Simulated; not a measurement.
# A series of single points on C

System: C (P-1, 2 atoms in the cell).
Method: DFT PBEsol+D3(BJ), scalar-relativistic, plane waves, PAW, no spin polarisation.

The 7 runs differ only in the geometry, by an even scaling of the cell at fixed fractional positions. The structure derives from an entry of the Crystallography Open Database.

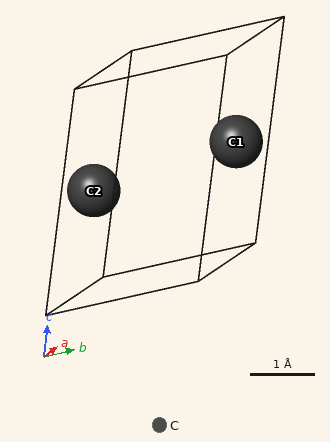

Figure 1. The structure of run 4 (ball-and-stick view of the reduced cell, seen at an oblique angle; atoms are numbered from 1 in the order of the input).

## Input of run 4
```yaml
crystal:
  lattice:
    - [1.2291305633, 0.7096388616, 3.2835658809]
    - [-1.2291305633, 0.7096388616, 3.2835658809]
    - [0.0, -1.4192777231, 3.2835658809]
  atoms:
    - { symbol: C, position: [0.1584476895, 0.1747193539, 0.1665835217] }
    - { symbol: C, position: [0.8415523105, 0.8252806461, 0.8334164783] }
basis:
  ecutwfc: 520.0
kpoints:
  mp_grid: { grid: [15, 15, 15] }
hamiltonian:
  xc: pbesol
  dispersion: d3bj
scf:
  occupations: { method: gaussian, width: 0.05 }
output:
  forces: true
  stress: true
  eigenvalues: true
```

Command:
```bash
dft run input.yaml --threads 1 --pin off --max-ram 2048MiB --backend cpu --events-out ev --progress --plain --runs-dir out
```

Lattice vectors (Å) and fractional positions of run 4:
```
   1.229131    0.709639    3.283566
  -1.229131    0.709639    3.283566
   0.000000   -1.419278    3.283566
C   0.158448  0.174719  0.166584
C   0.841552  0.825281  0.833416
```

Run 3 differs from it as follows:
```diff
-    - [1.2291305633, 0.7096388616, 3.2835658809]
-    - [-1.2291305633, 0.7096388616, 3.2835658809]
-    - [0.0, -1.4192777231, 3.2835658809]
+    - [1.2189287796, 0.703748859, 3.2563122841]
+    - [-1.2189287796, 0.703748859, 3.2563122841]
+    - [0.0, -1.407497718, 3.2563122841]
```

## Results, with one run withheld

```tsv
run	volume per atom (Å³)	free energy per atom, from the lowest run given (meV)	pressure (GPa)	gap on the mesh (eV)
1	7.964	52.42	27.46	0.30
2	8.169	23.59	17.74	0.28
3	8.380	?	?	?
4	8.592	0.00	0.78	0.23
5	8.808	3.90	−6.43	0.21
6	9.030	17.43	−12.96	0.19
7	9.253	39.58	−18.75	0.17
```

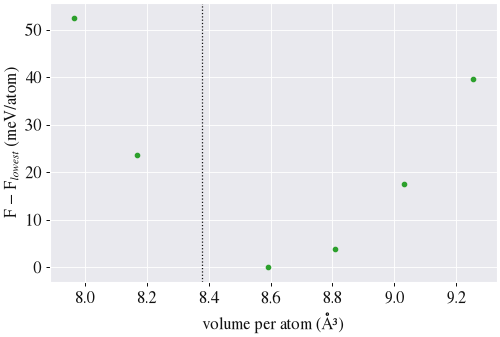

Figure 2. Free energy per atom of the runs given; the dotted line marks run 3.

What should run 3 give?

A cubic polynomial in V^(−2/3) (the Birch–Murnaghan form), fitted to the 6 runs given, misses them by at most 0.01 meV per atom. With x = V^(−2/3) − 0.23794 Å⁻², it reads F = −0.042398 − 15.674 x + 3.22e+05 x² − 92165 x³ (meV per atom). At run 3 it gives 6.24 meV per atom, and the run itself gives 6.22. The slope of the fit gives a pressure −dF/dV of 8.78 GPa there, and the run prints 8.78 GPa. The fit has its minimum at 8.615 Å³ per atom, where V d²F/dV² gives 301 GPa. Cell shape and fractional positions are held, so this is the stiffness under even scaling; the relaxed bulk modulus wasn't computed. The gap on the mesh goes, without turning, from 0.30 eV in run 1 to 0.17 eV in run 7; run 3 has 0.25 eV. These are gaps of this functional on this mesh, which can miss the band edges; they aren't the measured gap.

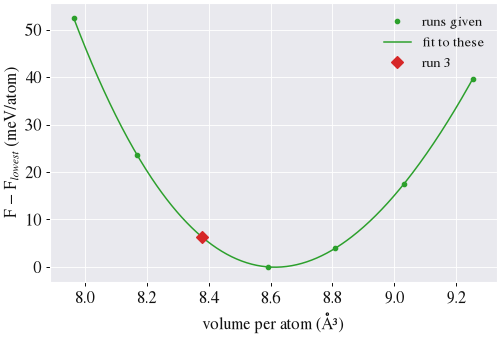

Figure 3. The fit and the withheld run.

## Output, shortened to warnings, some set-up lines, iterations and results (run 3)
```
Basis set: ecut = 520 eV, 451 PW (Γ), FFT grids on a1−a3, a2−a3, a3, exchange–correlation on 40×40×54 points (8 copies of the dense FFT grid, shifted against one another)
Symmetry: 2 space group operations
k-points: 1688 of 3375
Initial density: superposition of atomic densities (neutral atoms: chi_scale 0, normalization atom), corrected by the library's trained network
[...]
SCF iter   1: F=—  HF=-493.547080 eV  |F-HF|=—  |Δ(HF+E_count)|=         —  Δρ=3.70e-3  dr2=1.90e-3  ethr=1.77e-3  ⟨swp⟩=4.3  Hψ=87916  notcnv=0
SCF iter   2: F=—  HF=-493.547328 eV  |F-HF|=—  |Δ(HF+E_count)|=   2.49e-4  Δρ=1.54e-3  dr2=2.89e-4  ethr=2.38e-5  ⟨swp⟩=2.2  Hψ=33426  notcnv=0
SCF iter   3: F=—  HF=-493.547411 eV  |F-HF|=—  |Δ(HF+E_count)|=   8.23e-5  Δρ=2.05e-4  dr2=6.23e-6  ethr=3.62e-6  ⟨swp⟩=3.0  Hψ=20640  notcnv=0
SCF iter   4: F=—  HF=-493.547412 eV  |F-HF|=—  |Δ(HF+E_count)|=   8.73e-7  Δρ=2.99e-5  dr2=9.29e-8  ethr=7.79e-8  ⟨swp⟩=2.8  Hψ=20094  notcnv=0
SCF iter   5: F=-493.547412 eV  HF=-493.547412 eV  |F-HF|=7.75e-10  |Δ(HF+E_count)|=   1.81e-7  Δρ=3.31e-6  dr2=7.06e-10  ethr=1.16e-9  ⟨swp⟩=2.2  Hψ=19824  notcnv=0
SCF iter   6: F=-493.547412 eV  HF=-493.547412 eV  |F-HF|=1.06e-11  |Δ(HF+E_count)|=  8.39e-10  Δρ=5.26e-7  dr2=2.43e-11  ethr=8.82e-12  ⟨swp⟩=1.4  Hψ=41363  notcnv=0
SCF 1 converged in 6 iterations: F = -493.547412 eV  dr2 = 2.43e-11
SCF converged after 6 iterations
Free energy (F): -493.547412 eV
Harris-Foulkes:  -493.547412 eV  (|F-HF|=1.06e-11)
Internal energy: -493.547412 eV  (E = F + TS)
E sigma→0 (E₀):  -493.547412 eV
Entropy (-TS):   -0.000000 eV (-0.000 meV/atom)
Fermi energy:    7.461524 eV
--- Per-component energies (eV) ---
  E_band       = -13.923682
  E_kinetic    = 183.330216
  E_local      = -293.879978  (includes V_loc(G=0)·N_el)
  E_nonlocal   = 55.393802
  E_hartree    = 87.158390
  E_xc         = -95.672959
  E_vxc        = -118.942278  (∫ρ·V_xc dr)
  E_paw        = -191.159338  (= ΣΔE_a)
  E_vpaw       = -14.142173  (= ΣTr[D̂ρ^β])
  E_aug_tail   = 0.000011  (compensation charges beyond the density's cutoff)
  E_ewald      = -238.532911
  E_disp       = -0.226845  (pairwise vdW)
  E_core_change = 0.042201  (= ΣΔE_core)
  E_smearing   = -0.000000  (= −TS)
  E_closure    = -0.000000  (closes the sum)
  Σ components = -493.547412   (vs F -493.547412, Δ=0.00e0)
--- Forces (eV/Å), atoms counted from 1 ---
  atom   1  C      2.33554291    -0.11865860     0.00114539
  atom   2  C     -2.33554291     0.11865860    -0.00114539
  max |Σ_I F_I| component: 0.00e0 eV/Å
--- Stress (GPa, compression-positive) ---
       13.225023      -5.730449      -0.022305
       -5.730447      12.785929      -0.005098
       -0.022305      -0.005098       0.326909
  P = ⅓ Tr σ = 8.7793 GPa (87.793 kbar)
```

Timing: 7 timed runs behind this (PBEsol+D3(BJ) single point; inputs of 2 atoms) took 13 to 16 s of wall time each (median 14 s), on one thread of AMD EPYC 7R43 (Zen 3). The hosts were shared, and the program was a development build.
